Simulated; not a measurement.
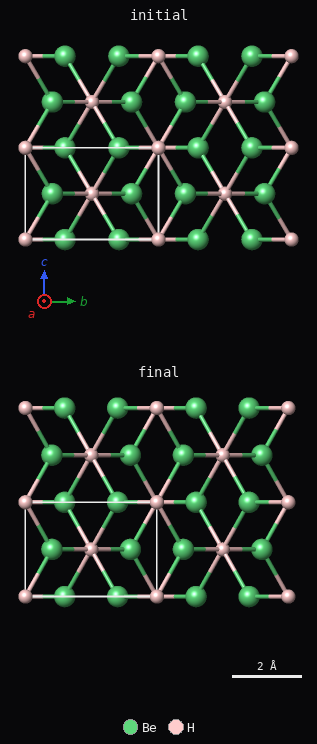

The structure of crystalline Be2H (set up in P4_2/mnm) before (top) and after (bottom) a relaxation, at one scale.

A ball-and-stick model of the cell of the calculation, repeated 1 × 2 × 2 with one cell outlined, seen along the a axis.

Case: 2 H put on empty site 1 of 1 host cells, relaxed.

These are results of DFT PBE, scalar-relativistic, plane waves, PAW, not measurements.

The input:
```yaml
crystal:
  lattice:
    - [3.8822428277, 0.0, 0.0]
    - [0.0, 3.8822428277, 0.0]
    - [0.0, 0.0, 2.6753575817]
  atoms:
    - { symbol: Be, position: [0.2974654736, 0.2974654736, 0.0] }
    - { symbol: Be, position: [0.7025345264, 0.7025345264, 1.0] }
    - { symbol: Be, position: [0.2025345264, 0.7974654736, 0.5] }
    - { symbol: Be, position: [0.7974654736, 0.2025345264, 0.5] }
    - { symbol: H, position: [0.0, 0.0, 0.0] }
    - { symbol: H, position: [0.5, 0.5, 0.5] }
basis:
  ecutwfc: 420
kpoints:
  mp_grid: { grid: [8, 8, 12] }
hamiltonian:
  xc: pbe
scf:
  occupations: { method: gaussian, width: 0.1 }
output:
  forces: true
  stress: true
  eigenvalues: true
relax:
  adjacent_minimum: "off"
  f_tol: 0.025
  max_steps: 70
  cell: { stress_tol: 0.12 }
```

Command:
```bash
dft run input.yaml --threads 2 --pin off --max-ram 5120MiB --backend cpu --events-out ev --progress --plain --runs-dir out
```

Question: What changed between the two?

Answer: The largest moves relative to the cell, 0.005 Å, are those of Be1, Be2, Be3 and Be4. Be1 goes along [1 1 0]. H stays in place. The volume changes by +0.3 %, with a = b 3.882 → 3.835 Å (−1.2 %), c 2.675 → 2.750 Å (+2.8 %). Near-neighbour distances that change, for instance: Be1–H6 1.740 → 1.757 Å, Be1–H5 1.633 → 1.619 Å. The space group stays P4_2/mnm (No. 136). The energy falls by 1.5 meV per atom in 3 accepted moves (5 points after the start). The largest force component goes from 0.022 to 0.0026 eV/Å. Pressure: −0.25 GPa at the start and 0.02 GPa at the end. The line search rejected the trial step at point 2 of the run, counted from 0. The SCF was repeated once at an unchanged geometry on a basis and grid sized afresh for the cell, which shifted the energy by less than 0.05 meV per atom at most. Cost: 7.3 s on 2 threads of Arm Neoverse V2, with other jobs on the host, peak memory 0.33 GiB.
